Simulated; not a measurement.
A periodic structure is given below.

```
CELL_PARAMETERS angstrom
5.53000 0.00000 0.00000
0.00000 2.88400 0.00000
-1.48671 0.00000 5.70755
ATOMIC_POSITIONS crystal
Mn 0.00000 0.00000 0.00000
Cu 0.00000 0.50000 0.50000
O 0.91600 0.50000 0.14300
O 0.58400 0.00000 0.85700
Mn 0.50000 0.50000 0.00000
Cu 0.50000 0.00000 0.50000
O 0.41600 0.00000 0.14300
O 0.08400 0.50000 0.85700
```

Say what kind of structure these coordinates give.

Answer. It has the composition MnCuO$_{2}$. The lattice is base-centred monoclinic and the space group C2/m (No. 12). Atoms per cell: 8 (2 Mn, 2 Cu, 4 O). Counting atoms within bonding range gives coordination numbers of Mn 6, Cu 2 and O 4. Not all metal-metal contacts are counted.

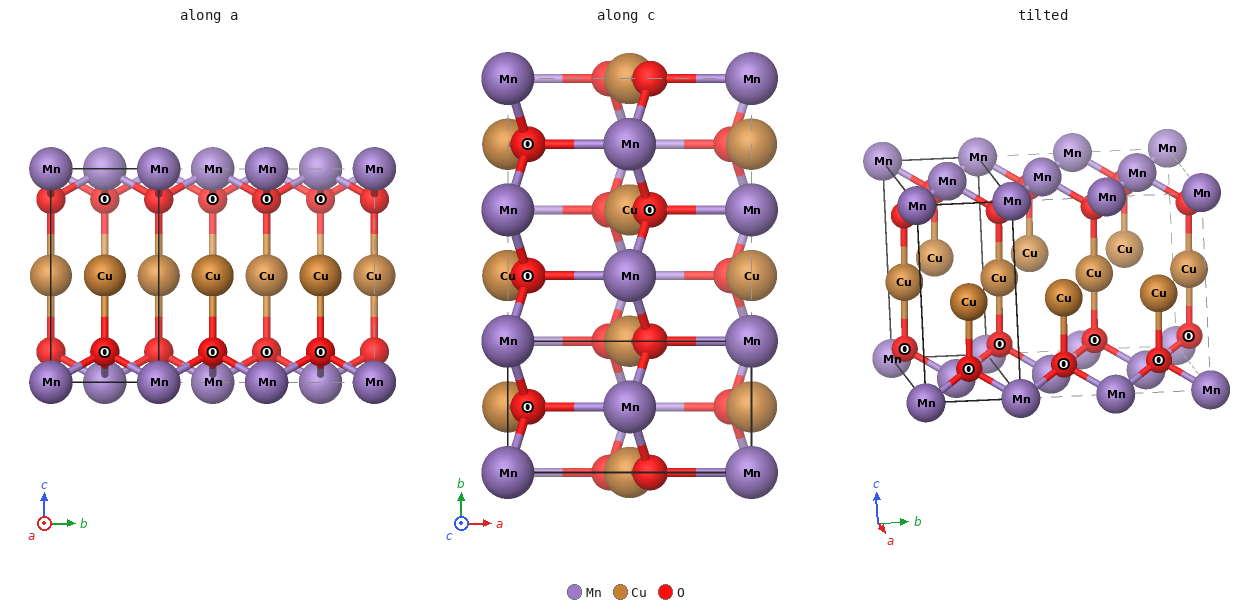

Crystal structure, ball-and-stick style, seen along the a axis, along the c axis and slightly off an axis. Solid lines give the conventional unit cell, repeated here 1×3×1 times.

Source of the structure: an entry, possibly a prediction, of the Crystallography Open Database. Earlier steps of the study may have refined or changed the cell and positions. It went into a calculation with the program.

At this level of theory the cell isn't at rest (compressed, at 7 GPa and force components up to 5.0 eV/Å), so its distances can differ from those at equilibrium, the more so the softer the solid.

The run behind this (4 atoms in its input) took 3.7 min of wall time on 2 threads of Arm Neoverse V2, with a peak memory of 2.1 GiB. Command: `dft run input.yaml --threads 2 --pin off --max-ram 6144MiB --backend cpu --events-out ev --progress --plain --runs-dir out`. The host was shared, and the program was a development build.
